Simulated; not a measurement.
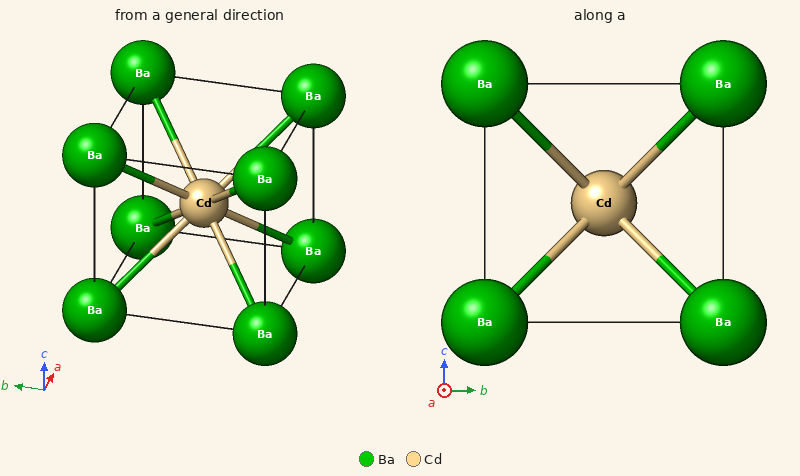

The figure gives a ball-and-stick picture of the atoms, viewed from a general direction and along the a axis. The parallelepiped is the conventional unit cell.

Lattice: a = 4.26 Å, b = 4.26 Å, c = 4.26 Å, α = 90.00°, β = 90.00°, γ = 90.00°.

Bond cut-offs: Ba–Cd up to 4.14 Å (cut-off distances).

Question: What composition does the cell have?

Answer: BaCd. The cell holds 1 Ba, 1 Cd, counting shared atoms by their share.

Question: Determine the space group.

Answer: Pm-3m (No. 221), with Ba on 1a and Cd on 1b.

Question: Structure type?

Answer: Caesium chloride (CsCl, B2) type.

Question: Give the coordination environment of Cd.

Answer: Each Cd has eight Ba in a cubic arrangement at about 3.7 Å.

Question: How far does the bonding extend?

Answer: The bonds build a three-dimensional framework.

The structure was taken from a structure listed in the Materials Project. What is shown is the relaxed result from the program, DFT PBE, scalar-relativistic, plane waves, PAW.

Timing: a run of the PBE cell relaxation behind this (2 atoms in its input) needed 11 s (wall time) on 2 threads of Arm Neoverse V1, with a peak memory of 0.35 GiB. The host was shared, so the time is rough. The program was a development build.
